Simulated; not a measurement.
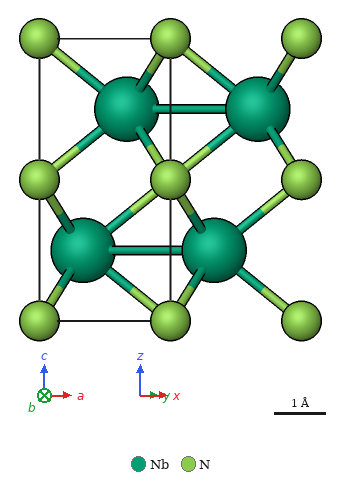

A scan of solid NbN (P6_3/mmc): the ratio of the cell's length along z to its lengths across, counted as 1 for the reference, is changed at fixed volume (a c/a path), with the atoms kept at their fractional coordinates. x, y and z are the Cartesian axes of the input. The picture shows the reference cell. A ball-and-stick model of the cell of the calculation, repeated 2 × 3 × 1 with one cell outlined, seen along the b axis.

Method: DFT PBE, scalar-relativistic, plane waves, PAW. Set-up: plane-wave cutoff 420 eV; k-point mesh 24 × 24 × 10; occupations gaussian; smearing width 0.15 eV; no spin polarisation. Energies (free energies at the smearing named) are counted from the relaxed crystal.

```
Nb N
1.0
     2.98333    0.00000    0.00000
    -1.49166    2.58364    0.00000
     0.00000    0.00000    5.56874
Nb N
2 2
Direct
  0.33333 0.66667 0.25000
  0.66667 0.33333 0.75000
  0.00000 0.00000 0.00000
  0.00000 0.00000 0.50000
```

**Give the energy at each point (the relative ratio: 0.80, 0.85, 0.92, 0.96, 1.00, 1.05, 1.10, 1.20, 1.30).**

```
axial ratio over its reference value  E − E(ref) (meV/atom)
                                0.80                    424
                                0.85                    240
                                0.92                     67
                                0.96                     17
                                1.00                      0
                                1.05                     25
                                1.10                     96
                                1.20                    353
                                1.30                    732
```

Of the computed points the lowest is at the relative ratio 1.00, 0 meV/atom. The distortion keeps the space group P6_3/mmc. At the relative ratio 1.30 the cell of the drawing goes a 2.983 → 2.734 Å, b 2.983 → 2.734 Å, c 5.569 → 6.633 Å.

Run times: 9 of the runs behind this (PBE single point; inputs of 4 atoms) took 4.5 to 6.5 s of wall time each (median 4.9 s), on one thread of AMD EPYC 9R45 (Zen 5). Launch command: `dft run input.yaml --threads 1 --pin off --max-ram 2560MiB --backend cpu --events-out ev --progress --plain --runs-dir out`. The hosts were shared, and the program was a development build.
